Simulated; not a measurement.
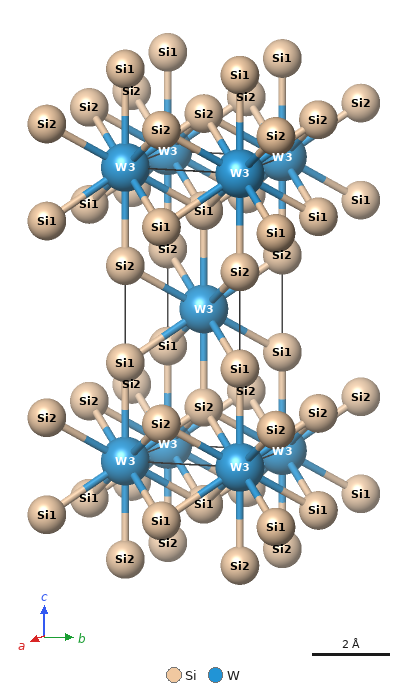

Reference structure: crystalline Si2W (built on the Si2W-type type). Style: ball-and-stick. Shown: the conventional cell (2 times the calculation's cell), slightly off an axis. Lengths and directions refer to the drawn axes.

The calculation used DFT r2SCAN, scalar-relativistic, plane waves, PAW. Settings: plane-wave cutoff 500 eV; k-point mesh 14 × 14 × 14; occupations gaussian; smearing width 0.05 eV; no spin polarisation.

The variant: The cell is strained by +1.0 % along [0 2 −1], −1.0 % along [0 2 1], none along the third axis (volume 0.0 %), the atoms keeping their fractional coordinates. No relaxation follows.

Input
```yaml
crystal:
  lattice:
    - [-1.6057705977, 1.5667500783, 3.8859942363]
    - [1.6057705977, -1.6447911171, 3.9181096483]
    - [1.6057705977, 1.6447911171, -3.9181096483]
  atoms:
    - { symbol: Si, position: [0.3348428241, 0.3348428241, 0.0] }
    - { symbol: Si, position: [0.6651571759, 0.6651571759, 0.0] }
    - { symbol: W, position: [0.0, 0.0, 0.0] }
basis:
  ecutwfc: 500
  ecutrho_ratio: 4
kpoints:
  mp_grid: { grid: [14, 14, 14] }
hamiltonian:
  xc: r2scan
scf:
  occupations: { method: gaussian, width: 0.05 }
output:
  forces: true
  stress: true
  eigenvalues: true
```

Launched with:
```bash
dft run input.yaml --threads 4 --pin off --max-ram 7168MiB --backend cpu --events-out ev --progress --plain --runs-dir out
```

What is the effect?

Among the bonded contacts that change: Si–W 2.612 → 2.595 to 2.627 Å. The space group (tolerance 0.01 Å) goes from I4/mmm (No. 139) to C2/m (No. 12). The energy rises by 3.7 meV per atom. Pressure: 0.0 GPa before, 0.1 GPa after. The principal stresses (compression positive) are 4.5 GPa roughly along [0 2 1], 0.1 GPa along a, −4.3 GPa along [0 2 −1]. The largest forces, 0.034 eV/Å, act on Si1 and Si2. Both are metals.

Wall-clock times with 3 atoms in the input: r2SCAN single point, 15 s; r2SCAN fixed-volume relaxation, 26 s. They ran on 4 threads of Arm Neoverse V2. Each time covers all that its run computed. The hosts were shared, and the program was a development build.
